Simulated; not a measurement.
# Hg: a listed cell, distorted in several ways

Aim: see how energy, forces, stress and gap of Hg answer to further strains and shifts, swapped elements, distortions that keep the symmetry, other functionals. Nothing is relaxed unless a step says so.

Program: an electronic-structure code. Level of theory: DFT PBEsol, scalar-relativistic, plane waves, PAW. These are calculated values, not measurements.

### Step 1. The starting structure

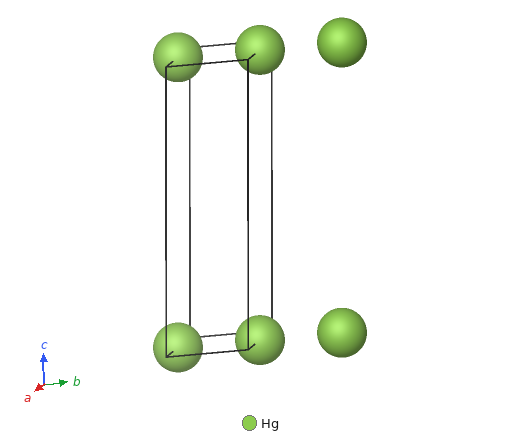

The starting structure, seen slightly off an axis (mercury green). 1×2×1 cells are drawn. Atoms on the faces are drawn again on the opposite ones.

Cell or atoms stand a little off a more symmetric structure (R-3m at a tolerance of 0.3 Å), so results at this geometry aren't those of that ideal crystal.

As a file:

```cif
data_structure
_symmetry_space_group_name_H-M 'P 1'
_symmetry_Int_Tables_number 1
_cell_length_a 3.3835
_cell_length_b 3.3943
_cell_length_c 8.8203
_cell_angle_alpha 79.329
_cell_angle_beta 89.943
_cell_angle_gamma 60.137
_cell_volume 85.83
loop_
_atom_site_label
_atom_site_type_symbol
_atom_site_fract_x
_atom_site_fract_y
_atom_site_fract_z
_atom_site_occupancy
Hg1 Hg 0.50000 0.00000 0.00000 1
```

The structure comes from the Materials Project (structure only).

### Step 2. A distortion that keeps the symmetry

The change: strain xx, yy, zz, yz, xz, xy = +0.4, +2.3, -7.7, +0.4, +3.1, +3.2 %.

input.yaml reads:

```yaml
crystal:
  lattice:
    - [3.3966491423, 0.10989567, 0.1052941272]
    - [1.7923123625, 3.0650403875, 0.0635471564]
    - [0.3380039675, 1.9530041435, 7.9637626513]
  atoms:
    - { symbol: Hg, position: [0.5, 0.0, 0.0] }
basis:
  ecutwfc: 420
kpoints:
  mp_grid: { grid: [10, 10, 4] }
hamiltonian:
  xc: pbesol
scf:
  occupations: { method: gaussian, width: 0.02 }
output:
  forces: true
  stress: true
  eigenvalues: true
  populations: true
```

Started as:

```sh
$ dft run input.yaml --threads 1 --pin off --max-ram 1331MiB --backend cpu --events-out ev --progress --plain --runs-dir out
```

What it wrote, cut to the lines that bear on the results:

```text
Warning: RAYON_NUM_THREADS=1 ignored (pool sized by the plan → 1); use --threads N
[...]
Pseudopotentials: kind: paw
Pseudopotential: Hg, paw, valence charge 20, recommended cutoff 420 eV (normal), Hg.paw
Functional definition: PBEsol
[...]
Crystal: 1 atoms, lattice volume = 81.181 Å³
Basis set: ecut = 420 eV, 1583 PW (Γ), exchange–correlation on 48×48×120 points (8 copies of the dense FFT grid, shifted against one another)
Bands: 14, of which v1, the nominal top of the filled ones, is band 10 counted from 1 (9 counted from 0)
Symmetry: 2 space group operations
Space group: P-1 (ITA 2), of the structure as read, at distance tolerance 4.3e-5 Å
k-points: 204 of 400
[...]
SCF iter   1: F=—  HF=-13667.691253 eV  |F-HF|=—  |Δ(HF+E_count)|=         —  Δρ=1.66e-3  dr2=1.86e-3  ethr=1.77e-3  ⟨swp⟩=5.1  Hψ=14932  notcnv=0
[...]
SCF iter   6: F=-13667.692555 eV  HF=-13667.692555 eV  |F-HF|=4.57e-10  |Δ(HF+E_count)|=   1.08e-9  Δρ=7.31e-7  dr2=2.53e-10  ethr=7.79e-11  ⟨swp⟩=2.0  Hψ=9884  notcnv=0
[...]
SCF converged after 6 iterations
Free energy (F): -13667.692555 eV
[...]
E sigma→0 (E₀):  -13667.692555 eV
Fermi energy:    1.210869 eV
[...]
--- Forces (eV/Å), atoms counted from 1 ---
  atom   1  Hg     0.00000000     0.00000000     0.00000000
[...]
--- Stress (GPa, compression-positive) ---
       -0.684719      -0.072716      -0.021298
       -0.072716      -0.724939      -0.004168
       -0.021298      -0.004168      -0.002337
  P = ⅓ Tr σ = -0.4707 GPa (-4.707 kbar)
--- Band table (eV; the first three rows and the last of 204) ---
  k-point 0: bands = ["-112.8423", "-61.2436", "-61.2272", "-61.2250", "-5.3844", "-4.9572", "-4.6984", "-4.4324", "-4.3869", "-3.8249", "2.3934", "4.9976", "10.3359", "11.5837"]
[...]
--- Löwdin populations: 1 site ---
  site symbol       q [e]
     0     Hg     19.9283
  spilling = 0.003583 (of n_electrons = 20.000000)
```

It took 22 s on 1 thread of an x86-64 CPU, shared host; peak memory 0.48 GiB.

Per atom:

```
atom  Löwdin electrons
 Hg1             19.93
```

### Step 3. A change within the space group

Against the listed cell: strain xx, yy, zz, yz, xz, xy = +10.1, +0.7, +1.5, -0.1, -4.6, +2.0 %.

input.yaml reads:

```yaml
crystal:
  lattice:
    - [3.7257609594, 0.0686509589, -0.1552682357]
    - [1.9208280511, 2.9985756901, -0.0815339023]
    - [-0.3477122851, 1.8799410023, 8.7471119515]
  atoms:
    - { symbol: Hg, position: [0.5, 0.0, 0.0] }
basis:
  ecutwfc: 420
kpoints:
  mp_grid: { grid: [10, 10, 4] }
hamiltonian:
  xc: pbesol
scf:
  occupations: { method: gaussian, width: 0.02 }
output:
  forces: true
  stress: true
  eigenvalues: true
```

Started as:

```sh
$ dft run input.yaml --threads 1 --pin off --max-ram 1331MiB --backend cpu --events-out ev --progress --plain --runs-dir out
```

What it wrote, cut to the lines that bear on the results:

```text
Warning: RAYON_NUM_THREADS=1 ignored (pool sized by the plan → 1); use --threads N
[...]
Pseudopotentials: kind: paw
Pseudopotential: Hg, paw, valence charge 20, recommended cutoff 420 eV (normal), Hg.paw
Functional definition: PBEsol
[...]
Crystal: 1 atoms, lattice volume = 96.420 Å³
Basis set: ecut = 420 eV, 1887 PW (Γ), exchange–correlation on 50×48×120 points (8 copies of the dense FFT grid, shifted against one another)
Bands: 14, of which v1, the nominal top of the filled ones, is band 10 counted from 1 (9 counted from 0)
Symmetry: 2 space group operations
Space group: P-1 (ITA 2), of the structure as read, at distance tolerance 4.6e-5 Å
k-points: 204 of 400
[...]
SCF iter   1: F=—  HF=-13667.658928 eV  |F-HF|=—  |Δ(HF+E_count)|=         —  Δρ=1.30e-3  dr2=1.48e-3  ethr=1.77e-3  ⟨swp⟩=5.1  Hψ=15264  notcnv=0
[...]
SCF iter   6: F=-13667.660191 eV  HF=-13667.660191 eV  |F-HF|=4.26e-10  |Δ(HF+E_count)|=  2.06e-10  Δρ=8.20e-7  dr2=4.10e-10  ethr=6.35e-11  ⟨swp⟩=2.2  Hψ=10212  notcnv=0
[...]
SCF converged after 6 iterations
Free energy (F): -13667.660191 eV
[...]
E sigma→0 (E₀):  -13667.660191 eV
Fermi energy:    0.262442 eV
[...]
--- Forces (eV/Å), atoms counted from 1 ---
  atom   1  Hg     0.00000000     0.00000000     0.00000000
[...]
--- Stress (GPa, compression-positive) ---
       -0.753625      -0.026476       0.031396
       -0.026476      -0.679057       0.001445
        0.031396       0.001445      -0.001824
  P = ⅓ Tr σ = -0.4782 GPa (-4.782 kbar)
--- Band table (eV; the first three rows and the last of 204) ---
  k-point 0: bands = ["-113.6592", "-62.0600", "-62.0494", "-62.0470", "-5.9906", "-5.7437", "-5.4708", "-5.3143", "-5.2599", "-4.4579", "1.6900", "4.1506", "8.3834", "9.4046"]
[...]
```

It took 21 s on 1 thread of an x86-64 CPU, shared host; peak memory 0.52 GiB.

### Step 4. Another functional, on a distorted cell: PBE

What differs from the listed cell: strain xx, yy, zz, yz, xz, xy = +6.1, +1.8, -0.4, +1.9, -6.0, +1.1 %.

input.yaml reads:

```yaml
crystal:
  lattice:
    - [3.5907259782, 0.036440159, -0.2030092426]
    - [1.8253515105, 3.0135411574, -0.0442420401]
    - [-0.4875434272, 2.0786691461, 8.6207915525]
  atoms:
    - { symbol: Hg, position: [0.5, 0.0, 0.0] }
basis:
  ecutwfc: 420
kpoints:
  mp_grid: { grid: [10, 10, 4] }
hamiltonian:
  xc: pbe
scf:
  occupations: { method: gaussian, width: 0.02 }
output:
  forces: true
  stress: true
  eigenvalues: true
```

Started as:

```sh
$ dft run input.yaml --threads 1 --pin off --max-ram 1331MiB --backend cpu --events-out ev --progress --plain --runs-dir out
```

What it wrote, cut to the lines that bear on the results:

```text
Warning: RAYON_NUM_THREADS=1 ignored (pool sized by the plan → 1); use --threads N
[...]
Pseudopotentials: kind: paw
Pseudopotential: Hg, paw, valence charge 20, recommended cutoff 420 eV (normal), Hg.paw
Functional definition: PBE
[...]
Crystal: 1 atoms, lattice volume = 91.973 Å³
Basis set: ecut = 420 eV, 1777 PW (Γ), exchange–correlation on 50×48×120 points (8 copies of the dense FFT grid, shifted against one another)
Bands: 14, of which v1, the nominal top of the filled ones, is band 10 counted from 1 (9 counted from 0)
Symmetry: 2 space group operations
Space group: P-1 (ITA 2), of the structure as read, at distance tolerance 4.5e-5 Å
k-points: 204 of 400
[...]
SCF iter   1: F=—  HF=-13813.368045 eV  |F-HF|=—  |Δ(HF+E_count)|=         —  Δρ=9.39e-4  dr2=1.50e-3  ethr=1.77e-3  ⟨swp⟩=5.0  Hψ=15088  notcnv=0
[...]
SCF iter   6: F=-13813.369402 eV  HF=-13813.369402 eV  |F-HF|=3.15e-10  |Δ(HF+E_count)|=   1.23e-8  Δρ=4.44e-7  dr2=2.11e-10  ethr=2.34e-10  ⟨swp⟩=2.4  Hψ=10734  notcnv=0
the search or the solves at the SCF's close seem to have found levels that the self-consistency loop had missed (the run counts 1). By its estimate they hold under 1e-12 electrons; where the run keeps them, the occupations were computed again with them
[...]
SCF converged after 6 iterations
Free energy (F): -13813.369402 eV
[...]
E sigma→0 (E₀):  -13813.369402 eV
Fermi energy:    0.618368 eV
[...]
--- Forces (eV/Å), atoms counted from 1 ---
  atom   1  Hg     0.00000000     0.00000000     0.00000000
[...]
--- Stress (GPa, compression-positive) ---
       -0.000620      -0.029481      -0.000600
       -0.029481       0.096817       0.003603
       -0.000600       0.003603      -0.000747
  P = ⅓ Tr σ = 0.0318 GPa (0.318 kbar)
--- Band table (eV; the first three rows and the last of 204) ---
  k-point 0: bands = ["-113.2957", "-61.7530", "-61.7403", "-61.7390", "-5.7176", "-5.3917", "-5.2535", "-4.9902", "-4.9622", "-4.1826", "1.9098", "4.2793", "8.7713", "9.8800"]
[...]
```

Wall time 27 s (1 thread of an x86-64 CPU, shared host); peak memory 0.52 GiB.

### Step 5. Another functional, on a distorted cell: r2SCAN

The change: strain xx, yy, zz, yz, xz, xy = +3.6, +3.6, +3.6, +0.0, +0.0, +0.0 %.

input.yaml reads:

```yaml
crystal:
  lattice:
    - [3.5042778757, 0.0, 0.0]
    - [1.7504656489, 3.0487362531, 0.0]
    - [0.0090852204, 1.9452837928, 8.9256854017]
  atoms:
    - { symbol: Hg, position: [0.5, 0.0, 0.0] }
basis:
  ecutwfc: 500
kpoints:
  mp_grid: { grid: [10, 10, 4] }
hamiltonian:
  xc: r2scan
scf:
  occupations: { method: gaussian, width: 0.02 }
output:
  forces: true
  stress: true
  eigenvalues: true
```

Started as:

```sh
$ dft run input.yaml --threads 1 --pin off --max-ram 1331MiB --backend cpu --events-out ev --progress --plain --runs-dir out
```

What it wrote, cut to the lines that bear on the results:

```text
Warning: RAYON_NUM_THREADS=1 ignored (pool sized by the plan → 1); use --threads N
[...]
Pseudopotentials: kind: paw
Pseudopotential: Hg, paw, valence charge 20, recommended cutoff 500 eV (meta_gga), Hg.paw
Functional definition: r2SCAN
[...]
Crystal: 1 atoms, lattice volume = 95.359 Å³
Basis set: ecut = 500 eV, 2405 PW (Γ), exchange–correlation on 108×108×288 points (64 copies of the dense FFT grid, shifted against one another)
Bands: 14, of which v1, the nominal top of the filled ones, is band 10 counted from 1 (9 counted from 0)
Symmetry: 2 space group operations
Space group: P-1 (ITA 2), of the structure as read, at distance tolerance 4.6e-5 Å
k-points: 204 of 400
[...]
SCF iter   1: F=—  HF=-13827.588875 eV  |F-HF|=—  |Δ(HF+E_count)|=         —  Δρ=4.03e-3  dr2=2.22e-2  dr2_τ=9.24e-4  ethr=1.77e-3  ⟨swp⟩=5.5  Hψ=15732  notcnv=0
[...]
SCF iter   6: F=-13827.584910 eV  HF=-13827.584910 eV  |F-HF|=2.24e-8  |Δ(HF+E_count)|=   2.81e-6  Δρ=3.12e-6  dr2=6.08e-9  dr2_τ=3.75e-10  ethr=5.00e-10  ⟨swp⟩=8.2  Hψ=15198  notcnv=0
[...]
SCF converged after 6 iterations
Free energy (F): -13827.584910 eV
[...]
E sigma→0 (E₀):  -13827.584910 eV
Fermi energy:    0.389369 eV
[...]
--- Forces (eV/Å), atoms counted from 1 ---
  atom   1  Hg     0.00000000     0.00000000     0.00000000
[...]
--- Stress (GPa, compression-positive) ---
       -0.321003       0.000724      -0.000000
        0.000724      -0.333406       0.000001
       -0.000000       0.000001      -0.000260
  P = ⅓ Tr σ = -0.2182 GPa (-2.182 kbar)
--- Band table (eV; the first three rows and the last of 204) ---
  k-point 0: bands = ["-115.9882", "-63.8306", "-63.8152", "-63.8151", "-6.3238", "-5.9672", "-5.9519", "-5.5999", "-5.5967", "-4.6780", "1.7643", "4.4526", "8.5248", "9.4232"]
[...]
```

Wall time 49 s (1 thread of an x86-64 CPU, shared host); peak memory 0.79 GiB.

[end of part 1 of 2]
